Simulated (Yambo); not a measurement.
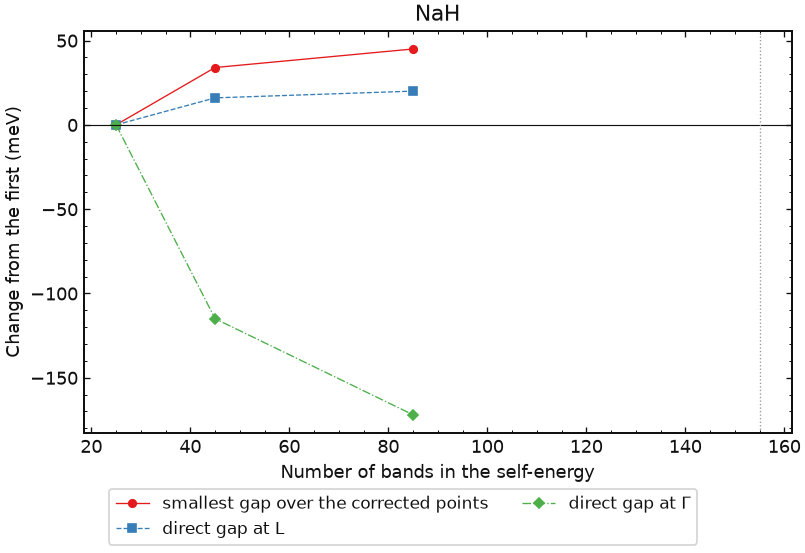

G0W0 gaps of rocksalt NaH, space group Fm-3m (No. 225), 2 atoms in the primitive cell (cubic a = 4.880 Å) as the number of bands in the self-energy is raised, all else fixed. Method: PBEsol, PseudoDojo 0.4.1 SR PBEsol standard, no spin polarisation, no spin-orbit coupling, 6×6×6 k mesh, 1197 eV cutoff, fixed occupations (Yambo 5.3.0).

| number of bands in the self-energy | smallest gap over the corrected points (eV) | direct gap at L (eV) | direct gap at Γ (eV) |
| --- | --- | --- | --- |
| 25 | 6.105 | 6.966 | 17.502 |
| 45 | 6.139 | 6.982 | 17.387 |
| 85 | 6.150 | 6.986 | 17.330 |

Q: Estimate the values at 155 (dotted line), and the limit.

A: Lines in 1/N (N being the number of bands in the self-energy) through the last three points give 6.161 eV for the smallest gap over the corrected points, 6.991 eV for the direct gap at L and 17.295 eV for the direct gap at Γ. The run gives 6.151, 6.986 and 17.313 eV. The same form through the last three runs, this one included, points to 6.16, 6.99 and 17.28 eV in the limit of this setting.

The settings that aren't varied aren't converged either.

Time and hardware: 4 timed runs behind this (inputs of 2 atoms) took 18 to 82 s of wall time each, on one thread of Arm Neoverse V1. The hosts were shared with other jobs. The ground-state runs before Yambo's aren't counted.
